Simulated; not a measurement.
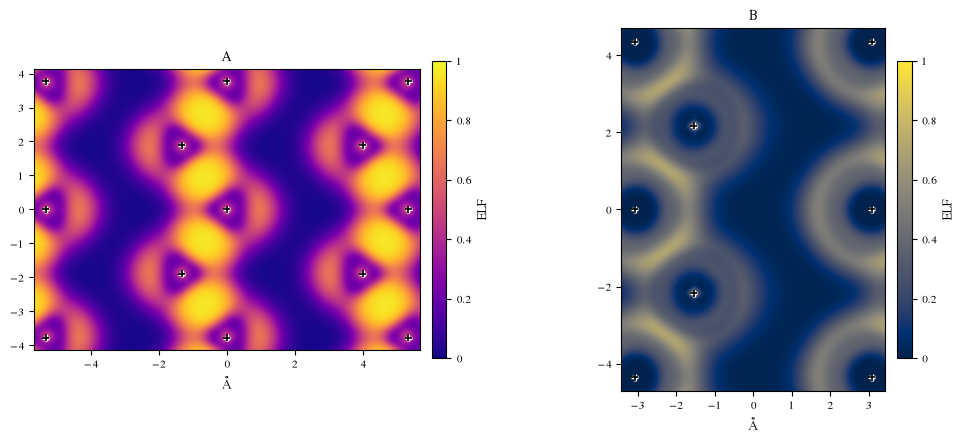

The electron localisation function of 2 systems, each on a plane through atoms (crosses mark nuclei in the plane).

Level of theory: Kohn-Sham DFT of a periodic cell, rPW86-PBE, built-in PAW.

System 1: GaSb, the (101) plane of the conventional cell. Space group F-43m; computed pressure about 4 GPa in this cell.

System 2: Si, the (011) plane of the conventional cell. Space group Fd-3m; a cell that goes back to a database of computed crystals (as listed there, or changed since), not necessarily the ambient phase; computed pressure about 10 GPa in this cell.

```
Si
1.0
     5.33258    0.00000    0.00000
     0.00000    5.33258    0.00000
     0.00000    0.00000    5.33258
Si
8
Direct
  0.00000 0.00000 0.00000
  0.50000 0.50000 0.00000
  0.50000 0.00000 0.50000
  0.00000 0.50000 0.50000
  0.25000 0.25000 0.25000
  0.75000 0.75000 0.25000
  0.75000 0.25000 0.75000
  0.25000 0.75000 0.75000
```

### Which map belongs to which system?

Panel A is system 2, Si: the plane holds Si. Si–Si (2.31 Å): the ELF peaks at about 0.95 between the atoms, as expected for localised, covalent bonding. Panel B is system 1, GaSb: the plane holds Sb and Ga. Ga–Sb (2.67 Å): the ELF peaks at about 0.70 between the atoms.

Of two timed runs behind this (rPW86-PBE single point; inputs of 2 atoms), the shorter needed 0.6 s of wall time and the longer 2.3 s, on 2 threads of Arm Neoverse V1. Launch command: `dft run input.yaml --threads 2 --pin off --max-ram 5120MiB --backend cpu --events-out ev --progress --plain --runs-dir out`. The hosts were shared, so the times are rough. The program was a development build.
